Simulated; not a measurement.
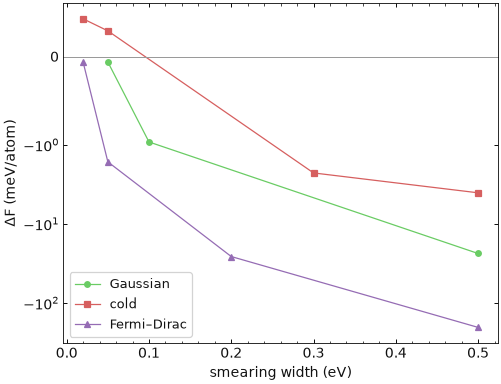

Free energy against smearing width for several smearing schemes.
Hf2S (P6_3/mmc, 6 atoms in the cell); DFT r2SCAN, scalar-relativistic, plane waves, PAW; cutoff 500 eV, 12×12×4 k-mesh.
ΔF is counted from the tetrahedron result.

### How far does each scheme shift the free energy at its largest width?

Gaussian smearing: −24 meV/atom at 0.5 eV. Cold smearing: −4 meV/atom at 0.5 eV. Fermi–Dirac smearing: −200 meV/atom at 0.5 eV. Fermi–Dirac and Gaussian smearing lower the free energy by a term of second order in the width, Fermi–Dirac the more as its tails are broader at the same width; Methfessel–Paxton and cold smearing are built to cancel that term.

Timing: 12 timed runs behind this (r2SCAN single point) needed 33 to 43 s of wall time each (median 35 s), on one thread of Intel Xeon Platinum 8488C (Sapphire Rapids). Shared hosts; development build.
